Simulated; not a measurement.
System: LiPd$_{7}$.

Space group Fm-3m; spin-polarised. Net moment 2.4 μB in the 8-atom cell of the calculation; not all magnetic orders were tried. r2SCAN tends to overestimate the moments of metals. The cell comes from a database of computed structures, not from a measurement.

```yaml
crystal:
  lattice:
    - [7.77144, 0.00000, 0.00000]
    - [0.00000, 7.77144, 0.00000]
    - [0.00000, 0.00000, 7.77144]
  atoms:
    - { symbol: Li, position: [0.00000, 0.00000, 0.00000] }
    - { symbol: Li, position: [0.50000, 0.50000, 0.00000] }
    - { symbol: Li, position: [0.50000, 0.00000, 0.50000] }
    - { symbol: Li, position: [0.00000, 0.50000, 0.50000] }
    - { symbol: Pd, position: [0.50000, 0.00000, 0.00000] }
    - { symbol: Pd, position: [0.00000, 0.50000, 0.00000] }
    - { symbol: Pd, position: [0.00000, 0.00000, 0.50000] }
    - { symbol: Pd, position: [0.50000, 0.50000, 0.50000] }
    - { symbol: Pd, position: [0.25000, 0.25000, 0.00000] }
    - { symbol: Pd, position: [0.75000, 0.75000, 0.00000] }
    - { symbol: Pd, position: [0.75000, 0.25000, 0.50000] }
    - { symbol: Pd, position: [0.25000, 0.75000, 0.50000] }
    - { symbol: Pd, position: [0.75000, 0.00000, 0.25000] }
    - { symbol: Pd, position: [0.25000, 0.50000, 0.25000] }
    - { symbol: Pd, position: [0.25000, 0.00000, 0.75000] }
    - { symbol: Pd, position: [0.75000, 0.50000, 0.75000] }
    - { symbol: Pd, position: [0.50000, 0.25000, 0.25000] }
    - { symbol: Pd, position: [0.00000, 0.75000, 0.25000] }
    - { symbol: Pd, position: [0.00000, 0.25000, 0.75000] }
    - { symbol: Pd, position: [0.50000, 0.75000, 0.75000] }
    - { symbol: Pd, position: [0.75000, 0.25000, 0.00000] }
    - { symbol: Pd, position: [0.25000, 0.75000, 0.00000] }
    - { symbol: Pd, position: [0.25000, 0.25000, 0.50000] }
    - { symbol: Pd, position: [0.75000, 0.75000, 0.50000] }
    - { symbol: Pd, position: [0.25000, 0.00000, 0.25000] }
    - { symbol: Pd, position: [0.75000, 0.50000, 0.25000] }
    - { symbol: Pd, position: [0.75000, 0.00000, 0.75000] }
    - { symbol: Pd, position: [0.25000, 0.50000, 0.75000] }
    - { symbol: Pd, position: [0.00000, 0.25000, 0.25000] }
    - { symbol: Pd, position: [0.50000, 0.75000, 0.25000] }
    - { symbol: Pd, position: [0.50000, 0.25000, 0.75000] }
    - { symbol: Pd, position: [0.00000, 0.75000, 0.75000] }
```

The calculation used DFT r2SCAN, scalar-relativistic, plane waves, PAW.

### What makes up the frontier states of this crystal?

The calculation finds no gap at the Fermi level.
The states at the Fermi level: Pd 4d (over 95 %) by Löwdin projection on a minimal orbital set; in space Pd over 95 % and Li little.

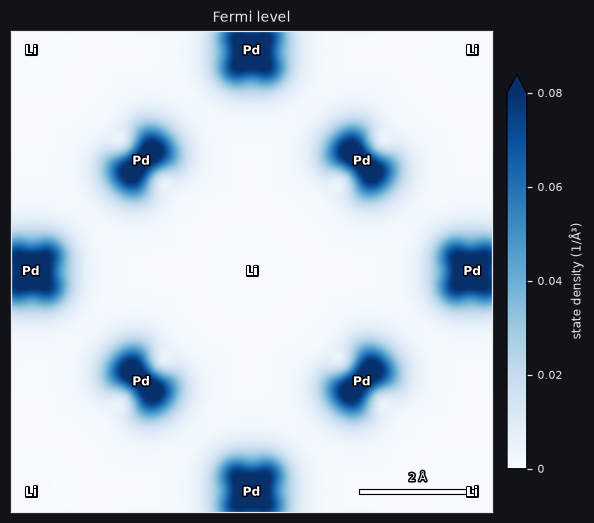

Computed densities of these states (window −0.25 to +0.25 eV about the Fermi level) on the (010) plane of the conventional cell.

The plotted fields are those of the smooth pseudo-waves, so they aren't physical inside the PAW spheres.

Of two timed runs behind this (inputs of 8 atoms), the shorter took 48 s of wall time and the longer 2.5 min, on 2 threads of Arm Neoverse N1. Launch command: `dft run input.yaml --threads 2 --pin off --max-ram 4096MiB --backend cpu --events-out ev --progress --plain --runs-dir out`. The hosts were shared, so the times are rough. The program was a development build.
